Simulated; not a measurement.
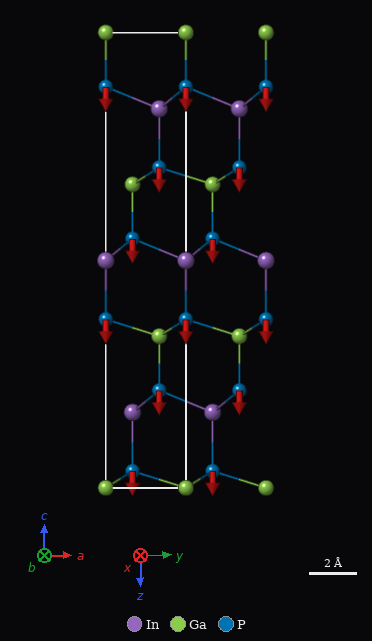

Crystalline InGaP2 (R3m): the whole P sublattice is shifted rigidly, along Cartesian [0 0 1], all else fixed. The picture shows the reference cell. The red arrows give the direction of positive displacement. The picture is a ball-and-stick view of the conventional cell (3 times the calculation's cell), repeated 2 × 2 × 1 with one cell outlined, seen along the b axis. Lengths and directions refer to the drawn axes.

These are results of DFT PBEsol, scalar-relativistic, plane waves, PAW, not measurements. Settings: plane-wave cutoff 420 eV; k-point mesh 12 × 12 × 12; occupations gaussian; smearing width 0.05 eV; no spin polarisation. Energies (free energies at the smearing named) are counted from the relaxed crystal.

Input
```yaml
crystal:
  lattice:
    - [1.9994999435, 1.1544118306, 6.5618686723]
    - [-1.9994999435, 1.1544118306, 6.5618686723]
    - [0.0, -2.3088236612, 6.5618686723]
  atoms:
    - { symbol: In, position: [0.5007126258, 0.5007126258, 0.5007126258] }
    - { symbol: Ga, position: [6.39492e-05, 6.39492e-05, 6.39492e-05] }
    - { symbol: P, position: [0.1193631398, 0.1193631398, 0.1193631398] }
    - { symbol: P, position: [0.6298592852, 0.6298592852, 0.6298592852] }
basis:
  ecutwfc: 420
kpoints:
  mp_grid: { grid: [12, 12, 12] }
hamiltonian:
  xc: pbesol
scf:
  occupations: { method: gaussian, width: 0.05 }
output:
  forces: true
  stress: true
  eigenvalues: true
  write_density: true
  write_potential: true
  elf: true
  volumetric_format: npy
```

Run as
```bash
dft run input.yaml --threads 1 --pin off --max-ram 2560MiB --backend cpu --events-out ev --progress --plain --runs-dir out
```

What energies does the calculation give (the displacement: −0.300, −0.225, −0.150, 0.000, 0.075, 0.225, 0.300 Å)?

| displacement (Å) | E − E(ref) (meV/cell) |
| --- | --- |
| −0.300 | 1157 |
| −0.225 | 597 |
| −0.150 | 244 |
| 0.000 | 0 |
| 0.075 | 47 |
| 0.225 | 351 |
| 0.300 | 567 |

Of the computed points the lowest is at the displacement 0.00 Å, 0 meV/cell. The end points stand at 1157 meV/cell (−0.30 Å) and 567 meV/cell (0.30 Å). The curvature at zero is about 19 eV/Å² per cell. The well is lopsided: at ±0.300 Å the energy is 2.0 times higher on the negative side. At the highest point the shortest interatomic distance is 2.05 Å, against 2.35 Å in the reference. The distortion keeps the space group R3m.

As a plot:

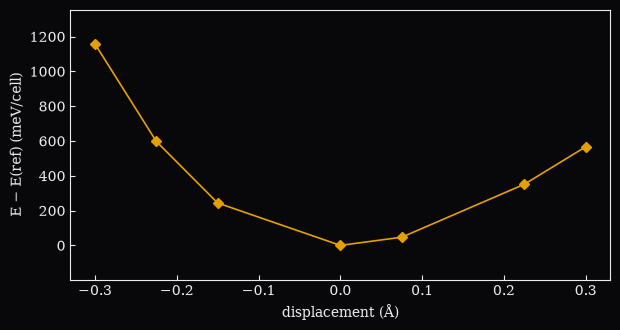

Cost: 6 of the runs behind this (PBEsol single point; inputs of 4 atoms) needed 71 s to 1.7 min of wall time each (median 78 s), on one thread of Intel Xeon at 2.5 GHz (Skylake/Cascade Lake). The hosts were shared, and the program was a development build.
